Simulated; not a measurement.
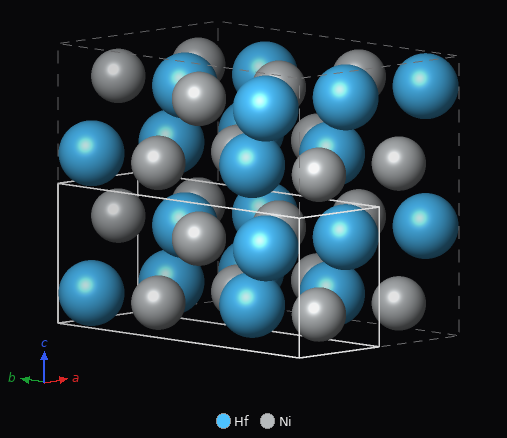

Crystal structure, spheres-only style, seen from a general direction. One conventional unit cell is drawn solid; the view covers 2×1×2 cells.

The formula is HfNi. The space group is Cmcm (No. 63); the lattice is base-centred orthorhombic. In the cell are 4 Hf, 4 Ni, which makes 4 formula units. The coordination shell of Hf holds seven Ni. Each Ni atom is coordinated by seven Hf and two Ni. Some metal-metal contacts may not be counted.

The initial geometry was a structure listed in the Materials Project. The cell was then strained or its atoms displaced on purpose. The program was used for an electronic-structure calculation on it.

At this level of theory the run's own cell isn't at rest (compressed, at 55 GPa and forces up to 1.1 eV/Å), so its distances can differ from those at equilibrium, the more so the softer the solid.

Cost: the run behind this (4 atoms in its input) took 10 s (wall time) on 2 threads of Arm Neoverse V2, with a peak memory of 0.5 GiB. The host was shared, so the time is rough. The program was a development build.
